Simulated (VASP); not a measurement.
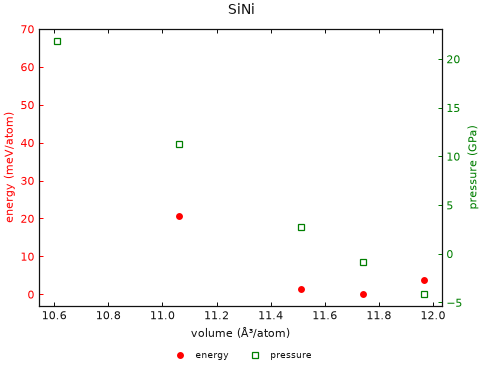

The picture above shows the energy and pressure against volume for SiNi, space group Pmmn (No. 59).

Cell as given: a = 2.943 Å, b = 3.280 Å, c = 4.677 Å, α = 90.00°, β = 90.00°, γ = 90.00°; 4 atoms.

Method: plane-wave DFT, collinear spins; energies at scaled volumes of the given cell, shape and fractions fixed, counted from the fit's minimum, third-order Birch-Murnaghan fit (VASP 6.6.1). Level: PBE, collinear spin.

k mesh 9×8×6; occupations Fermi–Dirac; smearing width 0.05 eV; potentials VASP PAW PBE potentials, recommended; wave cutoff 520 eV.

The points at volume 10.84 Å³/atom and 11.29 Å³/atom are left out of the plot. What values does the calculation give there?

```csv
volume (Å³/atom),energy (meV/atom),pressure (GPa)
10.84,40.00,16.24
11.29,8.06,6.76
```

Caveats: the atomic fractions, and in a volume scan the shape, are frozen while scaling, which makes layered, chain and framework solids too stiff.

Wall-clock times with 4 atoms in the input: PBE single point, 2.4 min; PBE equation of state (7 runs), 2.2 to 19 min each. They ran on one MPI rank of Intel Xeon Platinum 8488C (Sapphire Rapids). The times give a sense of scale, and aren't a controlled comparison. The hosts were shared with other jobs, which can slow a run.
